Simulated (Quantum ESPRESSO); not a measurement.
Geometry relaxation, with input and output: Bi (part 4 of 4)

Continued. System: Bi (R-3m, 2 atoms in the cell). Method: Kohn-Sham DFT of a periodic cell, PBE with D3(BJ), spin-orbit coupling, PSlibrary FR PAW PBE, no spin polarisation (Quantum ESPRESSO 7.5); cutoff 680.28 eV, 4×4×4 k-mesh, fermi-dirac of 0.025 eV. The structure derives from an entry of the Crystallography Open Database.

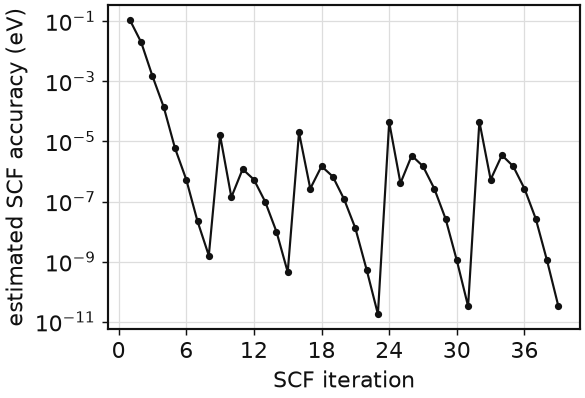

**Figure 1.** Convergence of the self-consistent field: estimated SCF accuracy against the iteration. The field takes 39 iterations in all.

This output came from the following input.

**Input**
```
&CONTROL
  calculation = 'relax'
  prefix = 'pwscf'
  outdir = './tmp'
  pseudo_dir = './pseudo'
  tprnfor = .true.
  disk_io = 'low'
  nstep = 40
  forc_conv_thr = 0.0004
  etot_conv_thr = 1d-05
/
&SYSTEM
  ibrav = 0
  nat = 2
  ntyp = 1
  ecutwfc = 50
  ecutrho = 502
  nbnd = 44
  occupations = 'smearing'
  smearing = 'fd'
  degauss = 0.00183747
  noncolin = .true.
  lspinorb = .true.
  vdw_corr = 'grimme-d3'
  dftd3_version = 4
/
&ELECTRONS
  conv_thr = 4d-10
  electron_maxstep = 120
  mixing_beta = 0.5
/
&IONS
  ion_dynamics = 'bfgs'
/
ATOMIC_SPECIES
Bi   208.9804 Bi.upf
CELL_PARAMETERS angstrom
   2.2675000000    1.3091417354    3.9380000000
  -2.2675000000    1.3091417354    3.9380000000
   0.0000000000   -2.6182834708    3.9380000000
ATOMIC_POSITIONS crystal
Bi     0.7660000000    0.7660000000    0.7660000000
Bi     0.2340000000    0.2340000000    0.2340000000
K_POINTS automatic
4 4 4 0 0 0
```

Launched with:
```bash
OMP_NUM_THREADS=1 pw.x -in pw.in > pw.out
```

**Results in brief**

| quantity | value |
| --- | --- |
| outcome | converged |
| space group (tolerance 0.01 Å) | R-3m (166) |
| electrons treated | 30 |
| free energy | −24883.3299 eV |
| Fermi energy | 9.787 eV |
| gap on the k-point mesh | none (metallic) |
| final volume | 70.14 Å³ |
| largest force (length of the vector) at the end | under 0.001 eV/Å |
| final cell | a = 4.729 Å, b = 4.729 Å, c = 4.729 Å, α = 57.30°, β = 57.30°, γ = 57.30° |
| hardware | 1 thread of AMD EPYC (Zen 3), 24 GiB of memory available, shared host |
| wall time | 6.3 min |
| peak memory | 1 GiB |

Notes on the run: SCF correction compared to forces is large. Points of doubt noted for this run: coarse mesh.
